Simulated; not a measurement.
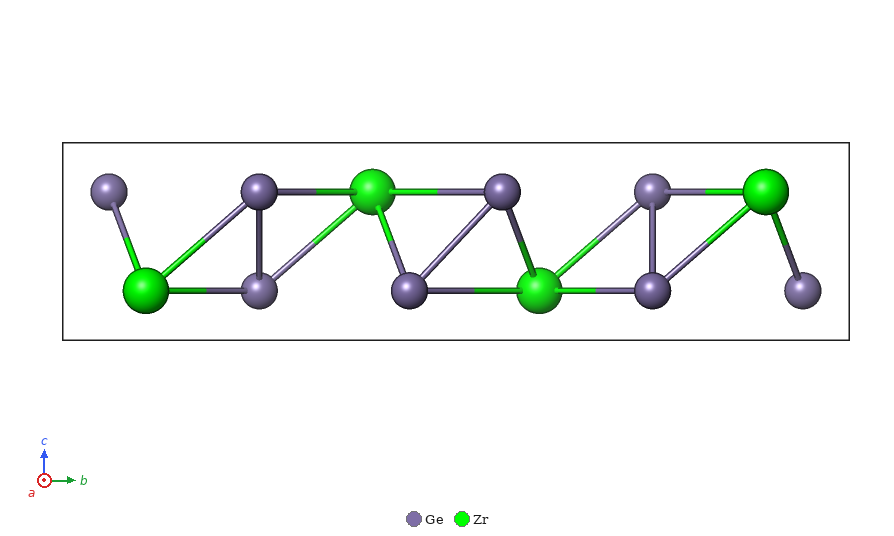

The figure gives a ball-and-stick picture of the atoms, viewed along the a axis. The parallelepiped is the conventional unit cell.

Cell parameters: a = 3.759 Å, b = 14.853 Å, c = 3.730 Å, α = 90.00°, β = 90.00°, γ = 90.00°.

Bond cut-offs: Ge–Ge up to 2.78 Å, Ge–Zr up to 3.51 Å (cut-off distances).

The composition is ZrGe2.

What are the crystal system and the lattice centring?

Base-centred orthorhombic.

Is the bonded network molecular, chain-like, layered or three-dimensional?

The bonds build a three-dimensional framework.

Note that this is a structure as deposited in the Crystallography Open Database, scaled to 97.6 % of the listed volume, and that it hasn't been relaxed. A calculation with the program used it as input.

At this level of theory the cell isn't at rest (compressed, at 7 GPa), so its distances can differ from those at equilibrium, the more so the softer the solid.

Run time: the run behind this (6 atoms in its input) needed 1.8 min on 2 threads (processor not recorded). The program was a development build.
